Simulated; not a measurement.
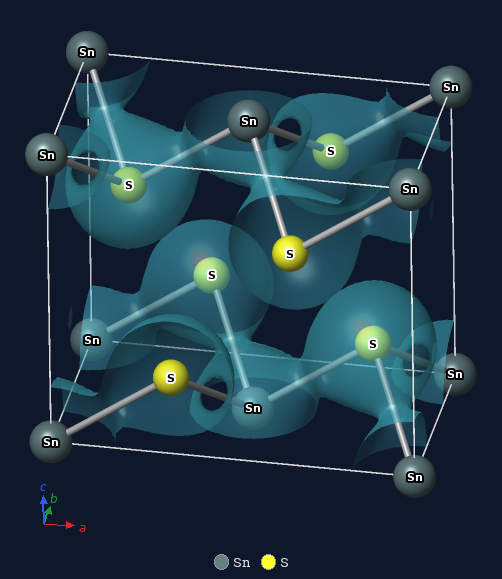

*SnS$_{2}$. Isosurface of the valence electron density at 0.4 e/Å³ (cyan), seen at an oblique angle. Sticks mark near contacts.*

Space group P-1; changed on purpose from its base cell (equal xy, yz and zx shear strains of -1 %, PAW files); not relaxed (largest force 0.4 eV/Å); computed pressure about 6 GPa in this cell.

These are results of an electronic-structure code, DFT, PBEsol, PAW with the program's default frozen-core files, scalar-relativistic, not measurements.

In a PAW calculation such maps are meaningful between the atoms, not at the nuclei.

```
Sn S
1.0
     5.38187    3.08923   -0.04257
    -1.81473    3.12522   -0.00659
    -0.02747   -0.02747    5.49400
Sn S
2 4
Direct
  0.00000 0.00000 0.00000
  0.50000 0.50000 0.00000
  0.33333 0.00000 0.26390
  0.83333 0.50000 0.26390
  0.16667 0.50000 0.73610
  0.66667 0.00000 0.73610
```

How is the density connected at this value?

Answer. At this value the density is joined into sheets; it holds about 75 % of the electrons treated as valence (semicore included). It bridges the sampled Sn–S (2.51 Å) contacts, where the density stays above the isovalue. On the grid the lowest density along these lines, outside the cores, is 0.49 e/Å³ (Sn–S, 2.51 Å).

Time and hardware: the run behind this (3 atoms in its input) took 22 s of wall time on one thread of Arm Neoverse V2, with a peak memory of 0.56 GiB. Launch command: `dft run input.yaml --threads 1 --pin off --max-ram 6144MiB --backend cpu --events-out ev --progress --plain --runs-dir out`. The host was shared with other jobs. The program was a development build.
